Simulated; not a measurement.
**Mg8PO8 (cell with a defect): density, localisation and related maps**

The calculation's input:

```
crystal:
  lattice:
    - [0.0, 4.3564, 4.3564]
    - [4.3564, 0.0, 4.3564]
    - [4.3564, 4.3564, 0.0]
  atoms:
    - { symbol: Mg, position: [0.0, 0.0, 0.0] }
    - { symbol: O, position: [0.25, 0.25, 0.25] }
    - { symbol: Mg, position: [0.0, 0.0, 0.5] }
    - { symbol: O, position: [0.25, 0.25, 0.75] }
    - { symbol: Mg, position: [0.0, 0.5, 0.0] }
    - { symbol: O, position: [0.25, 0.75, 0.25] }
    - { symbol: Mg, position: [0.0, 0.5, 0.5] }
    - { symbol: O, position: [0.25, 0.75, 0.75] }
    - { symbol: Mg, position: [0.5, 0.0, 0.0] }
    - { symbol: O, position: [0.75, 0.25, 0.25] }
    - { symbol: Mg, position: [0.5, 0.0, 0.5] }
    - { symbol: O, position: [0.75, 0.25, 0.75] }
    - { symbol: Mg, position: [0.5, 0.5, 0.0] }
    - { symbol: O, position: [0.75, 0.75, 0.25] }
    - { symbol: Mg, position: [0.5, 0.5, 0.5] }
    - { symbol: O, position: [0.75, 0.75, 0.75] }
    - { symbol: P, position: [1.11498769, 1.14464739, 0.12244029], spin: 1.0 }
magnetization:
  spin_polarized: true
basis:
  ecutwfc: 420.0
kpoints:
  mp_grid: { grid: [3, 3, 3] }
hamiltonian:
  xc: pbe
  dispersion: d3bj
  pseudopotentials: { kind: paw, paw: { folder: soft_1 } }
scf:
  occupations: { method: fermi_dirac, width: 0.02 }
  lower_state_search: "off"
relax:
  f_tol: 0.03
  max_steps: 60
  adjacent_minimum: "off"
output:
  write_density: true
  write_potential: true
  elf: true
  volumetric_format: npy
```

Launched as:

```sh
dft run input.yaml --threads 4 --pin off --max-ram 10240MiB --backend cpu --events-out ev --progress --plain --runs-dir out
```

The fields are those of the run's last geometry, not of the input's.

The SCF solution may not be the lowest one; PAW files of the earlier set (soft_1); spin-polarised.

Computed with an electronic-structure code, DFT PBE-D3(BJ), scalar-relativistic, plane waves, PAW.

In a PAW calculation such maps are meaningful between the atoms, not at the nuclei.

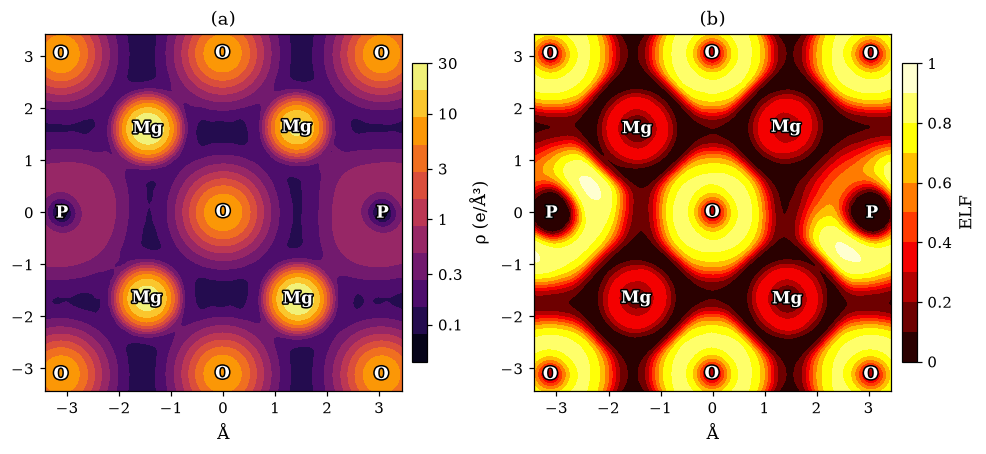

Figure 1. (a) valence charge density (pseudo); (b) ELF on the (011) plane of the calculation cell.

Interpret the plot.

Answer.
- The section cuts through O, Mg and P sites.
- Mg–P (2.31 Å): ρ is about 0.42 e/Å³ halfway; the ELF peaks at about 0.90 in the valence shell of P, 0.9 Å from its nucleus, and is about 0.80 at the midpoint.
- Mg–O (2.04 Å): ρ at the midpoint is about 0.38 e/Å³; the ELF peaks at about 0.85 in the valence shell of O, 0.6 Å from its nucleus, and is about 0.35 at the midpoint: a closed-shell, largely ionic contact.
- Between the atoms the lowest density in this plane is 0.09 e/Å³.

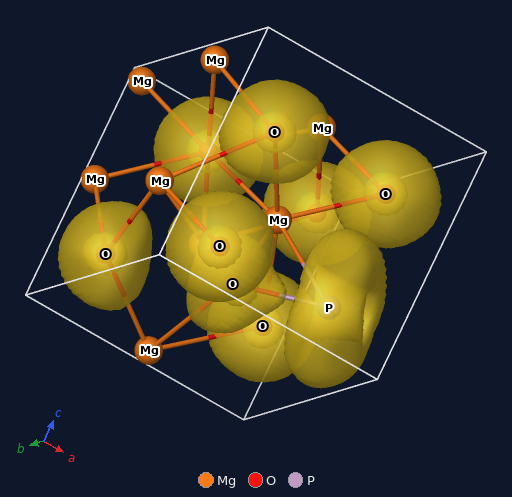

Figure 2. Isosurface of the electron localisation function at 0.7 (yellow), seen at an oblique angle. Core shells and regions of very low density are left out. Sticks mark near contacts.

Where are the electrons localised?

Answer. The surface consists of one region on O in which the atom's valence shell and bonds are merged, seven regions wrapped around O (the valence shell of each) and one region wrapped around P (its valence shell), counted in one cell of 17 atoms. Any copies at cell faces, edges or corners count once. Profiles from the grid: P–O (1.69 Å): the ELF peaks at about 0.80 between the atoms. Mg–O (1.85 Å): the ELF peaks at about 0.85 in the valence shell of O, 0.6 Å from its nucleus, and is about 0.35 at the midpoint: a closed-shell, largely ionic contact.

The PBE-D3(BJ) relaxation behind this (17 atoms in its input) took 7.6 min on 4 threads of Arm Neoverse V1, with a peak memory of 1.4 GiB. The host was shared, and the program was a development build.
